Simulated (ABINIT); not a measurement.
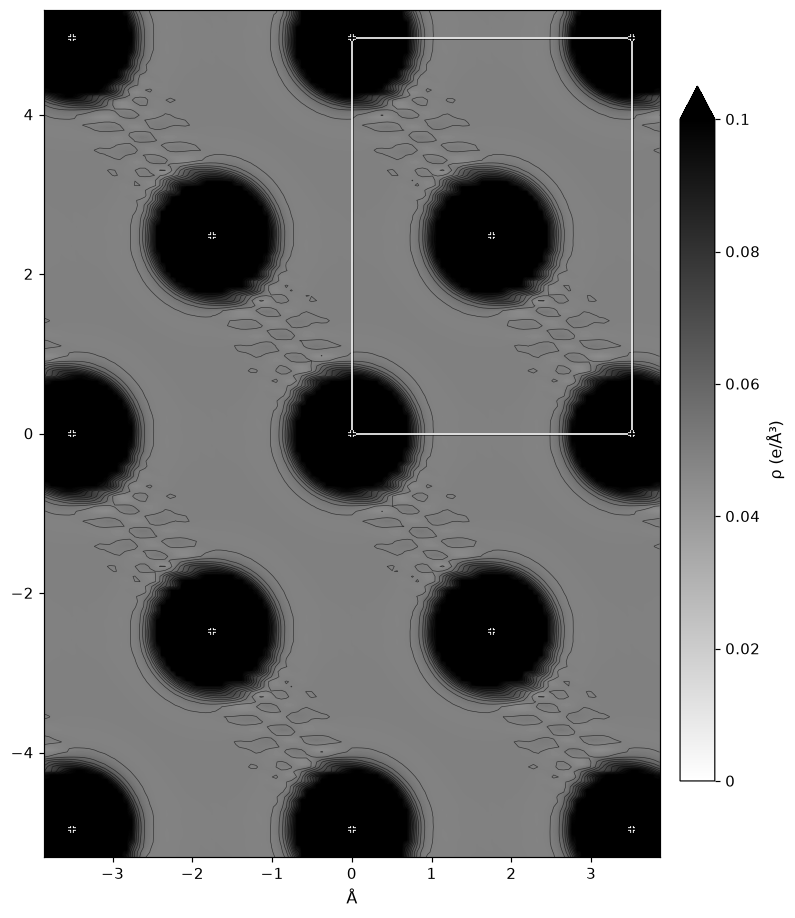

The valence electron density on a plane through atoms (crosses mark nuclei in the plane).

Theory: ABINIT, Kohn-Sham DFT of a periodic cell, LDA, JTH PAW LDA v2.0.

Candidates:
A. Li, a = 3.51 Å, b = 3.51 Å, c = 3.51 Å, α = 90.00°, β = 90.00°, γ = 90.00°. Space group Im-3m.
B. BN, a = 3.63 Å, b = 3.63 Å, c = 3.63 Å, α = 90.00°, β = 90.00°, γ = 90.00°. Space group F-43m; a cell that goes back to a database of computed crystals (as listed there, or changed since), not necessarily the ambient phase; computed pressure about −15 GPa in this cell.

### Which system is this?

Candidate A: Li on the (11̄0) plane of the conventional cell, which holds Li. Li–Li (3.04 Å): ρ is about 0.05 e/Å³ halfway.

Time and hardware: of two timed runs behind this (LDA single point), the shorter took 1.7 s of wall time and the longer 4.9 s, on one thread of Arm Neoverse V1 or Intel Xeon Platinum 8259CL (Skylake/Cascade Lake). Shared hosts.
